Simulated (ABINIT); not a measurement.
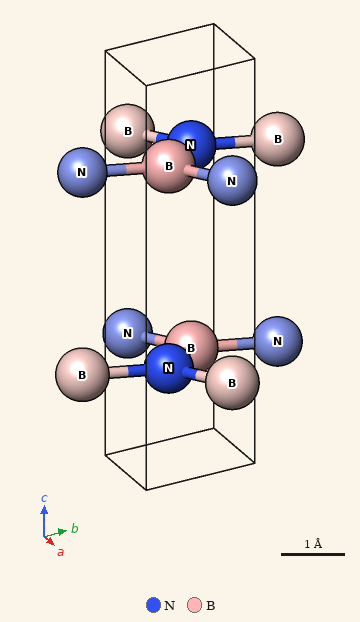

Figure 1. The structure as given in the input (ball-and-stick view of the cell of the calculation, seen slightly off an axis; neighbours outside the cell are drawn fainter). An atom can appear more than once, as a periodic image. Near neighbours in the periodic cell (some may lie outside the picture): N has 3 B at 1.42 to 1.47 Å; B has 3 N at 1.42 to 1.47 Å.

# BN: geometry relaxation (part 1 of 2)

The run: geometry relaxation of BN (P2₁/m, 4 atoms in the cell). Method and program: Kohn-Sham DFT of a periodic cell, PBE, JTH PAW PBE v2.0, no spin polarisation (ABINIT 10.8.3).

The structure derives from an entry of the Crystallography Open Database. The geometry was changed: shear strain of -4 %.

## The program's output
```
.Version 10.8.3 of ABINIT
 Symmetries : space group P2_1/m (# 11); Bravais mP (primitive monocl.)
================================================================================
 Values of the parameters that define the memory need of the present run
     intxc =       0    ionmov =       3      iscf =      17    lmnmax =       8
     lnmax =       4     mgfft =      60  mpssoang =       2    mqgrid =    3911
     natom =       4  nloc_mem =       2    nspden =       1   nspinor =       1
    nsppol =       1      nsym =       4    n1xccc =       1    ntypat =       2
    occopt =       3   xclevel =       2
       mpw =        1556          nfft =       34560          nkpt =          50
 PAW method is used; the additional fine FFT grid is defined by:
   mgfftf=        80    nfftf =     72000
================================================================================
================================================================================

--------------------------------------------------------------------------------
------------- Echo of variables that govern the present computation ------------
--------------------------------------------------------------------------------
 -outvars: echo values of preprocessed input variables --------
            acell      1.0000000000E+00  1.0000000000E+00  1.0000000000E+00 Bohr
              amu      1.40067400E+01  1.08110000E+01
          chkprim           0
      chksymtnons           0
             ecut      2.60000000E+01 Hartree
           enunit           2
           ionmov           3
              ixc          11
         kptrlatt        7    0    0      0    7    0      0    0    2
          kptrlen      2.50793113E+01
            natom           4
            nband          12
            ngfft          24      24      60
          ngfftdg          30      30      80
             nkpt          50
            nstep         100
             nsym           4
            ntime          60
           ntypat           2
           occopt           3
        pawecutdg      4.80000000E+01 Hartree
          pawovlp     -1.0000000000E+00
         pawxcdev           0
           prtden           0
        prtebands           0
           prteig           0
            prtwf           0
            rprim      4.7209893936E+00 -9.4419787900E-02  0.0000000000E+00
                      -2.4422646317E+00  4.1357066399E+00  0.0000000000E+00
                       0.0000000000E+00  0.0000000000E+00  1.2539655645E+01
          spgroup          11
           tolmxf      2.00000000E-04
           tolsym      1.00000000E-06
           tolvrs      1.00000000E-09
           tsmear      1.83746611E-03 Hartree
            typat      1  1  2  2
           useylm           1
           xangst      1.2346964039E+00  6.9619736771E-01  1.6589249989E+00
                      -2.8847190831E-02  1.4423595356E+00  4.9767749966E+00
                       1.2346964039E+00  6.9619736771E-01  4.9767749966E+00
                      -2.8847190831E-02  1.4423595356E+00  1.6589249989E+00
            xcart      2.3332380521E+00  1.3156223546E+00  3.1349139113E+00
                      -5.4513290172E-02  2.7256644974E+00  9.4047417339E+00
                       2.3332380521E+00  1.3156223546E+00  9.4047417339E+00
                      -5.4513290172E-02  2.7256644974E+00  3.1349139113E+00
             xred      6.6666666670E-01  3.3333333330E-01  2.5000000000E-01
                       3.3333333330E-01  6.6666666670E-01  7.5000000000E-01
                       6.6666666670E-01  3.3333333330E-01  7.5000000000E-01
                       3.3333333330E-01  6.6666666670E-01  2.5000000000E-01
            znucl        7.00000    5.00000

================================================================================

 chkinp: Checking input parameters for consistency.

================================================================================
== DATASET  1 ==================================================================

--- !DatasetInfo
iteration_state: {dtset: 1, }
dimensions: {natom: 4, nkpt: 50, mband: 12, nsppol: 1, nspinor: 1, nspden: 1, mpw: 1556, }
cutoff_energies: {ecut:  26.0, pawecutdg:  48.0, }
electrons: {nelect:   1.60000000E+01, charge:   0.00000000E+00, occopt:   3.00000000E+00, tsmear:   1.83746611E-03, }
meta: {optdriver: 0, ionmov: 3, optcell: 0, iscf: 17, paral_kgb: 0, }
...

 Exchange-correlation functional for the present dataset will be:
  GGA: Perdew-Burke-Ernzerhof functional - ixc=11
  J.P.Perdew, K.Burke, M.Ernzerhof, PRL 77, 3865 (1996)

 Real(R)+Recip(G) space primitive vectors, cartesian coordinates (Bohr,Bohr^-1):
 R(1)=  4.7209894 -0.0944198  0.0000000  G(1)=  0.2143516  0.1265814  0.0000000
 R(2)= -2.4422646  4.1357066  0.0000000  G(2)=  0.0048937  0.2446865  0.0000000
 R(3)=  0.0000000  0.0000000 12.5396556  G(3)=  0.0000000  0.0000000  0.0797470
 Unit cell volume ucvol=  2.4194048E+02 bohr^3
 Angles (23,13,12)=  9.00000000E+01  9.00000000E+01  1.21708948E+02 degrees

 Coarse grid specifications (used for wave-functions):

 getcut: wavevector=  0.0000  0.0000  0.0000  ngfft=  24  24  60
         ecut(hartree)=     26.000   => boxcut(ratio)=   2.08456

 Fine grid specifications (used for densities):

 getcut: wavevector=  0.0000  0.0000  0.0000  ngfft=  30  30  80
         ecut(hartree)=     48.000   => boxcut(ratio)=   2.00313

--- Pseudopotential description ------------------------------------------------
- pspini: atom type   1  psp file is ./N.GGA_PBE-JTH.xml
 Pseudopotential format is: paw10
 basis_size (lnmax)=  4 (lmn_size=  8), orbitals=   0   0   1   1
 Spheres core radius: rc_sph= 1.20497474
 Shapefunction is SIN type: shapef(r)=[sin(pi*r/rshp)/(pi*r/rshp)]**2
 Radius for shape functions =  1.00243812
 Compensation charge density is not taken into account in XC energy/potential

- pspini: atom type   2  psp file is ./B.GGA_PBE-JTH.xml
 Pseudopotential format is: paw10
 basis_size (lnmax)=  4 (lmn_size=  8), orbitals=   0   0   1   1
 Spheres core radius: rc_sph= 1.70616958
 Shapefunction is SIN type: shapef(r)=[sin(pi*r/rshp)/(pi*r/rshp)]**2
 Radius for shape functions =  1.40269776
 Compensation charge density is not taken into account in XC energy/potential

   2.33230444E+02                                ecore*ucvol(ha*bohr**3)
--------------------------------------------------------------------------------

================================================================================

=== [ionmov= 3] Broyden-Fletcher-Goldfarb-Shanno method (forces,Tot energy)
================================================================================

--- Iteration: ( 1/60) Internal Cycle: (1/1)
--------------------------------------------------------------------------------

---SELF-CONSISTENT-FIELD CONVERGENCE--------------------------------------------

--- !BeginCycle
iteration_state: {dtset: 1, itime: 1, icycle: 1, }
solver: {iscf: 17, nstep: 100, nline: 4, wfoptalg: 10, }
tolerances: {tolvrs: 1.00E-09, }
...

     iter   Etot(hartree)      deltaE(h)  residm     nres2
 ETOT  1  -26.050609355710    -2.605E+01 6.446E-02 4.353E+01
 ETOT  2  -25.977428078475     7.318E-02 1.685E-02 8.585E+00
 ETOT  3  -25.965088439032     1.234E-02 2.300E-03 8.194E-01
 ETOT  4  -25.963032474412     2.056E-03 1.373E-02 3.242E-02
 ETOT  5  -25.963250555225    -2.181E-04 2.830E-03 8.186E-03
 ETOT  6  -25.963298893018    -4.834E-05 2.685E-04 2.581E-04
 ETOT  7  -25.963302300392    -3.407E-06 1.194E-04 1.873E-05
 ETOT  8  -25.963302569354    -2.690E-07 1.411E-04 6.581E-07
 ETOT  9  -25.963302576620    -7.266E-09 6.818E-05 2.603E-08
 ETOT 10  -25.963302576767    -1.467E-10 7.682E-05 4.997E-09
 ETOT 11  -25.963302576775    -8.114E-12 5.247E-05 1.780E-10

 At SCF step   11       nres2   =  1.78E-10 < tolvrs=  1.00E-09 =>converged.

 Cartesian components of stress tensor (hartree/bohr^3)
  sigma(1 1)= -2.44639771E-04  sigma(3 2)=  0.00000000E+00
  sigma(2 2)= -2.42235586E-04  sigma(3 1)=  0.00000000E+00
  sigma(3 3)= -1.07994266E-04  sigma(2 1)= -5.18082130E-04

--- !ResultsGS
iteration_state: {dtset: 1, itime: 1, icycle: 1, }
comment   : Summary of ground state results
lattice_vectors:
- [  4.7209894,  -0.0944198,   0.0000000, ]
- [ -2.4422646,   4.1357066,   0.0000000, ]
- [  0.0000000,   0.0000000,  12.5396556, ]
lattice_lengths: [   4.72193,    4.80299,   12.53966, ]
lattice_angles: [ 90.000,  90.000, 121.709, ] # degrees, (23, 13, 12)
lattice_volume:   2.4194048E+02
convergence: {deltae: -8.114E-12, res2:  1.780E-10, residm:  5.247E-05, diffor: null, }
etotal    :  -2.59633026E+01
entropy   :   0.00000000E+00
fermie    :   1.72145348E-01
cartesian_stress_tensor: # hartree/bohr^3
- [ -2.44639771E-04,  -5.18082130E-04,   0.00000000E+00, ]
- [ -5.18082130E-04,  -2.42235586E-04,   0.00000000E+00, ]
- [  0.00000000E+00,   0.00000000E+00,  -1.07994266E-04, ]
pressure_GPa:   5.8339E+00
xred      :
- [  6.6667E-01,   3.3333E-01,   2.5000E-01,  N]
- [  3.3333E-01,   6.6667E-01,   7.5000E-01,  N]
- [  6.6667E-01,   3.3333E-01,   7.5000E-01,  B]
- [  3.3333E-01,   6.6667E-01,   2.5000E-01,  B]
cartesian_forces: # hartree/bohr
- [ -1.05327664E-02,  -1.00259614E-03,   6.44191188E-29, ]
- [  1.05327664E-02,   1.00259614E-03,  -6.44191188E-29, ]
- [ -1.04110488E-02,  -9.84880266E-04,   8.05238985E-30, ]
- [  1.04110488E-02,   9.84880266E-04,  -8.05238985E-30, ]
force_length_stats: {min:   1.04575297E-02, max:   1.05803765E-02, mean:   1.05189531E-02, }
...

 Integrated electronic density in atomic spheres:
 ------------------------------------------------
 Atom  Sphere_radius  Integrated_density
    1        1.20497          2.72211568
    2        1.20497          2.72211568
    3        1.70617          2.25208638
    4        1.70617          2.25208638

---OUTPUT-----------------------------------------------------------------------

 Cartesian coordinates (xcart) [bohr]
  2.33323805207211E+00  1.31562235455900E+00  3.13491391130000E+00
 -5.45132901721084E-02  2.72566449744100E+00  9.40474173390000E+00
  2.33323805207211E+00  1.31562235455900E+00  9.40474173390000E+00
 -5.45132901721084E-02  2.72566449744100E+00  3.13491391130000E+00
 Reduced coordinates (xred)
  6.66666666700000E-01  3.33333333300000E-01  2.50000000000000E-01
  3.33333333300000E-01  6.66666666700000E-01  7.50000000000000E-01
  6.66666666700000E-01  3.33333333300000E-01  7.50000000000000E-01
  3.33333333300000E-01  6.66666666700000E-01  2.50000000000000E-01
 Cartesian forces (fcart) [Ha/bohr]; max,rms= 1.05328E-02 6.07322E-03 (free atoms)
 -1.05327664004610E-02 -1.00259613775061E-03  6.44191188181095E-29
  1.05327664004610E-02  1.00259613775061E-03 -6.44191188181095E-29
 -1.04110488136460E-02 -9.84880266420070E-04  8.05238985226369E-30
  1.04110488136460E-02  9.84880266420070E-04 -8.05238985226369E-30
 Gradient of E wrt nuclear positions in reduced coordinates (gred)
  4.96304135471669E-02 -2.15773593497707E-02 -8.07793566946316E-28
 -4.96304135471669E-02  2.15773593497707E-02  8.07793566946316E-28
  4.90574588396122E-02 -2.13533604391298E-02 -1.00974195868290E-28
 -4.90574588396122E-02  2.13533604391298E-02  1.00974195868290E-28
 Total energy (etotal) [Ha]= -2.59633025767749E+01

--- Iteration: ( 2/60) Internal Cycle: (1/1)
--------------------------------------------------------------------------------

---SELF-CONSISTENT-FIELD CONVERGENCE--------------------------------------------

--- !BeginCycle
iteration_state: {dtset: 1, itime: 2, icycle: 1, }
solver: {iscf: 17, nstep: 100, nline: 4, wfoptalg: 10, }
tolerances: {tolvrs: 1.00E-09, }
...

     iter   Etot(hartree)      deltaE(h)  residm     nres2
 ETOT  1  -25.964048293903    -2.596E+01 8.865E-05 1.839E-01
 ETOT  2  -25.963570916340     4.774E-04 6.263E-05 8.718E-03
 ETOT  3  -25.963547943600     2.297E-05 6.064E-05 4.038E-04
 ETOT  4  -25.963548533128    -5.895E-07 5.248E-05 8.786E-05
 ETOT  5  -25.963548624954    -9.183E-08 4.638E-05 1.738E-05
 ETOT  6  -25.963548586320     3.863E-08 4.069E-05 2.909E-07
 ETOT  7  -25.963548588379    -2.059E-09 3.433E-05 1.191E-07
 ETOT  8  -25.963548588266     1.131E-10 3.132E-05 5.603E-09
 ETOT  9  -25.963548588276    -1.016E-11 2.603E-05 1.867E-10

 At SCF step    9       nres2   =  1.87E-10 < tolvrs=  1.00E-09 =>converged.

 Cartesian components of stress tensor (hartree/bohr^3)
  sigma(1 1)= -2.20433142E-04  sigma(3 2)=  0.00000000E+00
  sigma(2 2)= -2.40724315E-04  sigma(3 1)=  0.00000000E+00
  sigma(3 3)= -1.07929346E-04  sigma(2 1)= -4.72381001E-04

--- !ResultsGS
iteration_state: {dtset: 1, itime: 2, icycle: 1, }
comment   : Summary of ground state results
lattice_vectors:
- [  4.7209894,  -0.0944198,   0.0000000, ]
- [ -2.4422646,   4.1357066,   0.0000000, ]
- [  0.0000000,   0.0000000,  12.5396556, ]
lattice_lengths: [   4.72193,    4.80299,   12.53966, ]
lattice_angles: [ 90.000,  90.000, 121.709, ] # degrees, (23, 13, 12)
lattice_volume:   2.4194048E+02
convergence: {deltae: -1.016E-11, res2:  1.867E-10, residm:  2.603E-05, diffor: null, }
etotal    :  -2.59635486E+01
entropy   :   0.00000000E+00
fermie    :   1.73669703E-01
cartesian_stress_tensor: # hartree/bohr^3
- [ -2.20433142E-04,  -4.72381001E-04,   0.00000000E+00, ]
- [ -4.72381001E-04,  -2.40724315E-04,   0.00000000E+00, ]
- [  0.00000000E+00,   0.00000000E+00,  -1.07929346E-04, ]
pressure_GPa:   5.5810E+00
xred      :
- [  6.6428E-01,   3.3304E-01,   2.5000E-01,  N]
- [  3.3572E-01,   6.6696E-01,   7.5000E-01,  N]
- [  6.6431E-01,   3.3304E-01,   7.5000E-01,  B]
- [  3.3569E-01,   6.6696E-01,   2.5000E-01,  B]
cartesian_forces: # hartree/bohr
- [ -1.32613353E-03,   3.20716672E-04,  -0.00000000E+00, ]
- [  1.32613353E-03,  -3.20716672E-04,  -0.00000000E+00, ]
- [ -1.15189089E-03,   3.93691296E-04,  -0.00000000E+00, ]
- [  1.15189089E-03,  -3.93691296E-04,  -0.00000000E+00, ]
force_length_stats: {min:   1.21731075E-03, max:   1.36436408E-03, mean:   1.29083741E-03, }
...

 Integrated electronic density in atomic spheres:
```

The command was `abinit run.abi > log 2>&1`.
